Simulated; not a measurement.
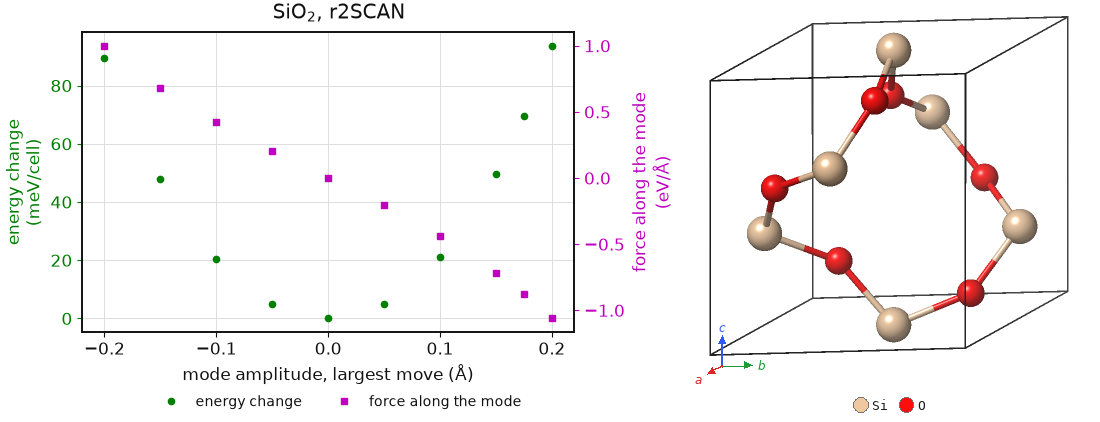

The plot gives the computed energy change and force along the mode against mode amplitude for SiO₂, space group P3_121 (No. 152). The cell is drawn beside the plot.

Starting cell:
```xyz
9
Lattice="4.9250 0.0000 0.0000 -2.4625 4.2651 0.0000 0.0000 0.0000 5.4175" Properties=species:S:1:pos:R:3 pbc="T T T"
Si    2.3115    0.0000    1.8058
Si   -1.1558    2.0018    3.6116
Si    1.3067    2.2633    0.0000
O     1.3750    1.1448    1.1644
O     3.2461    0.6184    2.9702
O     2.7664    2.5020    4.7760
O     0.3039    1.7632    4.2531
O    -1.0875    3.1204    2.4473
O     0.7836    3.6467    0.6414
```

Displacement pattern for amplitude 1 (x, y, z for each atom, in the order of the cell):
```csv
atom,x,y,z
Si1,0.18,-0.02,0.01
Si2,-0.13,-0.16,-0.08
Si3,-0.10,0.18,0.07
O4,0.49,0.49,0.40
O5,0.03,-0.42,0.33
O6,-0.53,0.44,-0.73
O7,-0.54,-0.33,0.71
O8,0.45,-0.57,-0.50
O9,0.17,0.41,-0.20
```

Calculation: a normal mode of the cell frozen into a crystal at growing amplitude, by plane-wave density functional theory with PAW datasets, free energies less that of the undisturbed cell; scalar-relativistic. Level: r2SCAN, no spin polarisation.

| setting | value |
| --- | --- |
| wave cutoff | 500 eV |
| k mesh | 6×6×4 |
| occupations | Gaussian |
| smearing width | 0.05 eV |
| k shift | (0, 0, 0) (mesh steps) |
| start | relaxed |

Q: Is the starting structure at a minimum along this coordinate?

A: Yes: the energy rises on both sides of the starting structure, which is therefore a minimum along this path.

Q: What does the force along the mode do across the range?

A: It falls from 1.00 eV/Å at mode amplitude −0.200 Å to −1.06 eV/Å at 0.200 Å, and changes sign near 0.000 Å.

The computed values:

| mode amplitude, largest move (Å) | energy change (meV/cell) | force along the mode (eV/Å) |
| --- | --- | --- |
| −0.200 | 89.5 | 1.00 |
| −0.150 | 47.8 | 0.68 |
| −0.100 | 20.5 | 0.42 |
| −0.050 | 5.0 | 0.20 |
| 0.000 | 0.0 | 0.00 |
| 0.050 | 5.1 | −0.21 |
| 0.100 | 21.0 | −0.44 |
| 0.150 | 49.5 | −0.72 |
| 0.175 | 69.4 | −0.88 |
| 0.200 | 93.6 | −1.06 |

Time and hardware: 10 of the runs behind this (r2SCAN single point; inputs of 9 atoms) took 9.4 to 37 s of wall time each (median 34 s), on 2 threads of Intel Xeon at 2.7 GHz or virtual AMD Turin (Zen 5). Launch command: `dft run input.yaml --threads 2 --pin off --max-ram 5120MiB --backend cpu --events-out ev --progress --plain --runs-dir out`. The hosts were shared, so the times are rough. The program was a development build.
